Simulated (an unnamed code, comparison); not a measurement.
System: Ga₂S₃ (monoclinic alpha'-Ga2S3), space group Cc (No. 9).

Computed with the unnamed code: density functional and related methods for the ideal system with static nuclei, beside a published experiment.

- measurement temperature: 300 K

The measurement: powder XRD, LeBail refinement; slowly cooled 2NaCl-Ga2S3 melt, NaCl dissolved in water.

Settings: LDA: 420 eV, k mesh 6×6×6, own relaxed cell; PBE: 420 eV, k mesh 6×6×6, own relaxed cell; PBE+D3(BJ): 420 eV, k mesh 6×6×6, own relaxed cell; PBEsol: 420 eV, k mesh 6×6×6, own relaxed cell; r2SCAN: 500 eV, k mesh 6×6×6, own relaxed cell.

Describe the result: the cell angle beta by several levels of theory beside the measured value. The cases: LDA; PBE; PBE+D3(BJ); PBEsol; r2SCAN.

The measured value is 121.189 ± 0.003 °. About equally near: PBE; r2SCAN. From nearest to farthest: PBE 121.1 (−0.1); r2SCAN 121.1 (−0.1); LDA 121.0 (−0.1); PBEsol 121.0 (−0.2); PBE+D3(BJ) 121.0 (−0.2) (values in °). All levels lie below the measurement.

```csv
source,cell angle (°)
LDA,121.0
PBE,121.1
PBE+D3(BJ),121.0
PBEsol,121.0
r2SCAN,121.1
measured,121.2
```

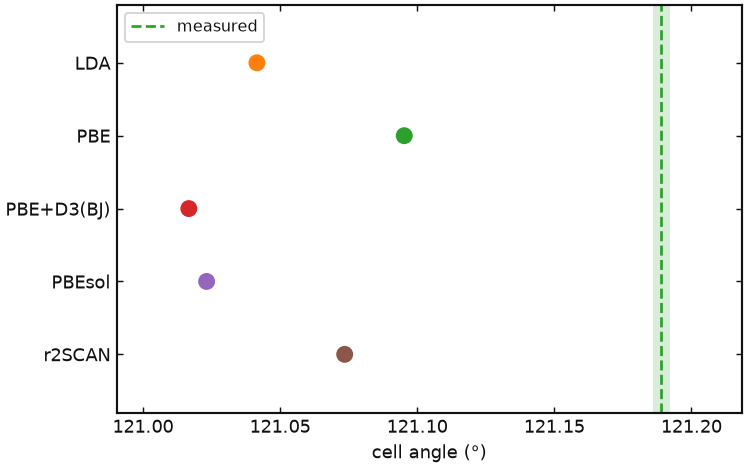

The band shows the stated uncertainty of the measurement.

Note: about the measurement: Ga2S3 recovered from slowly cooled 2NaCl-Ga2S3 melt after dissolving NaCl in water; LeBail fit; about the measurement and the calculation: same monoclinic angle in the same Cc setting; measured at 300 K, computed with static nuclei.

Wall-clock times with 10 atoms in the input, where recorded: PBEsol single point, 3.9 s; PBE cell relaxation, 40 s; PBEsol cell relaxation (2 runs), 51 to 70 s each; LDA cell relaxation, 1.7 min; PBE+D3(BJ) cell relaxation, 1.7 min; r2SCAN cell relaxation, 2.9 min. They ran on 8 threads of various AMD EPYC, Arm Neoverse and Intel Xeon processors. The times give a sense of scale, and aren't a controlled comparison. The hosts were shared with other jobs. The unnamed code was a development build.
